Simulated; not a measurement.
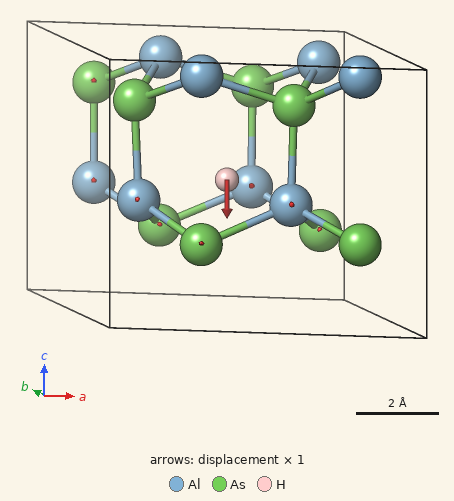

This is a relaxation of a defect cell of composition Al$_{8}$As$_{8}$H (cell charge +1). The starting structure is drawn; red arrows show the displacements, at their true length.

Style: ball-and-stick. Shown: the cell of the calculation, reduced to other axes (origin shifted), slightly off an axis. Lengths and directions refer to the drawn axes.

Case: H interstitial, charge +1, atoms relaxed at the host's cell.

All numbers below come from DFT PBE, scalar-relativistic, plane waves, PAW.

Input file:
```yaml
crystal:
  lattice:
    - [0.0, 0.0, 6.6411715153]
    - [8.0833077197, 0.0, 0.0]
    - [-4.0416538598, 7.0003498318, 0.0]
  atoms:
    - { symbol: Al, position: [0.0101984294, 0.1601765514, 0.3203531028] }
    - { symbol: Al, position: [0.0101984294, 0.1601765514, 0.8398234486] }
    - { symbol: Al, position: [0.0057697147, 0.6666666667, 0.3333333333] }
    - { symbol: Al, position: [0.0101984294, 0.6796468972, 0.8398234486] }
    - { symbol: Al, position: [0.5027161355, 0.3324409577, 0.1662204788] }
    - { symbol: Al, position: [0.5192403737, 0.3333333333, 0.6666666667] }
    - { symbol: Al, position: [0.5027161355, 0.8337795212, 0.1662204788] }
    - { symbol: Al, position: [0.5027161355, 0.8337795212, 0.6675590423] }
    - { symbol: As, position: [0.3829196949, 0.1676794664, 0.3353589328] }
    - { symbol: As, position: [0.3829196949, 0.1676794664, 0.8323205336] }
    - { symbol: As, position: [0.3781007598, 0.6666666667, 0.3333333333] }
    - { symbol: As, position: [0.3829196949, 0.6646410672, 0.8323205336] }
    - { symbol: As, position: [0.8755730956, 0.338426999, 0.1692134995] }
    - { symbol: As, position: [0.8936902276, 0.3333333333, 0.6666666667] }
    - { symbol: As, position: [0.8755730956, 0.8307865005, 0.1692134995] }
    - { symbol: As, position: [0.8755730956, 0.8307865005, 0.661573001] }
    - { symbol: H, position: [0.0755482864, 0.0, 0.0] }
  host:
    lattice:
      - [4.0416538598, 0.0, 0.0]
      - [-2.0208269299, 3.5001749159, 0.0]
      - [0.0, 0.0, 6.6411715153]
    atoms:
      - { symbol: Al, position: [0.3333333333, 0.6666666667, 0.0006951204] }
      - { symbol: Al, position: [0.6666666667, 0.3333333333, 0.5006951204] }
      - { symbol: As, position: [0.3333333333, 0.6666666667, 0.3753048796] }
      - { symbol: As, position: [0.6666666667, 0.3333333333, 0.8753048796] }
total_charge: 1
basis:
  ecutwfc: 420
  xc_grid: 2
kpoints:
  mp_grid: { grid: [2, 2, 2], shift: [0.0, 0.0, 0.0] }
hamiltonian:
  xc: pbe
scf:
  occupations: { method: gaussian, width: 0.01 }
output:
  forces: true
  stress: false
  eigenvalues: true
  charged_corrections:
    defect_position: [0.17857143, 0.0, 0.0]
    epsilon: [[11.2462, 0.0, 0.0], [0.0, 11.2462, 0.0], [0.0, 0.0, 12.0316]]
  write_density: true
  write_potential: true
  elf: true
  volumetric_format: npy
relax:
  adjacent_minimum: "off"
  f_tol: 0.025
  max_steps: 45
```

Run as
```bash
dft run input.yaml --threads 4 --pin off --max-ram 10240MiB --backend cpu --events-out ev --progress --plain --runs-dir out
```

Q: Which element moves most?

A: Hydrogen: up to 0.98 Å, against 0.13 Å for aluminium.

Q: What happened in the run?

A: The largest move is that of H17, 0.98 Å along −c. Largest moves by element: H 0.98 Å, Al 0.13 Å, As 0.12 Å. The cell stays as it was. Some distances before and after: Al3–As13 2.455 → 2.519 Å, Al1–As14 2.545 → 2.483 Å, Al1–As9 2.478 → 2.463 Å, Al6–As14 2.487 → 2.474 Å. Bond angles that change, for instance: Al1–As13–Al2 103.4° → 109.5°, As10–Al2–As14 105.3° → 110.7°, Al2–As10–Al6 113.8° → 109.5°. Over 6 geometry steps the energy falls by 0.412 eV per cell of the calculation. The largest force component goes from 0.31 to 0.0091 eV/Å. Cost: 22 s on 4 threads of Oxide Virtual Turin-like Processor (Zen 5), on a shared host, peak memory 0.97 GiB.

Limits of the set-up: the k-point mesh may be coarse for a cell with partly filled bands; the periodic images lie only 6.6 Å apart, so the values are limited by the cell's size; the cell is charged, on a uniform background, and energies carry no finite-size correction.
